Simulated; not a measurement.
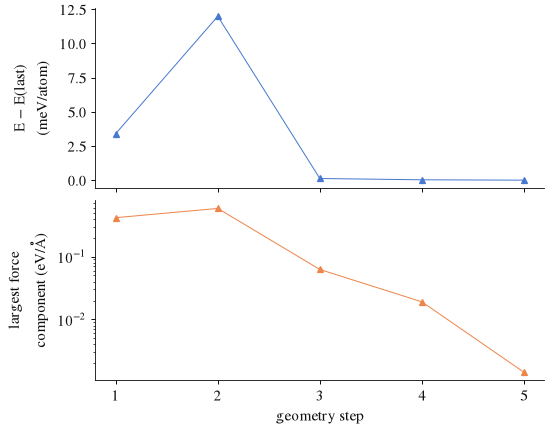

History of a geometry optimisation. ZrS₃ (P2_1/m, 8 atoms in the cell; volume × 0.94, shape and atoms relaxed); DFT PBE+D3(BJ), scalar-relativistic, plane waves, PAW; cutoff 420 eV, 6×8×4 k-mesh, Gaussian smearing of 0.02 eV. The volume is held, while cell shape and atoms may move. A closing SCF on a freshly chosen basis isn't drawn.

The optimisation met its thresholds at geometry 5, counting the start as the first. The energy fell by about 3.4 meV/atom from the first step to the last. Step 2 went uphill and was rejected by the line search. The largest force component goes from about 0.42 eV/Å at the start to 1.4 × 10⁻³ eV/Å at the end.

The PBE+D3(BJ) fixed-volume relaxation behind this (8 atoms in its input) needed 63 s (wall time) on 2 threads of Arm Neoverse V2, with a peak memory of 0.62 GiB. The host was shared, so the time is rough. The program was a development build.
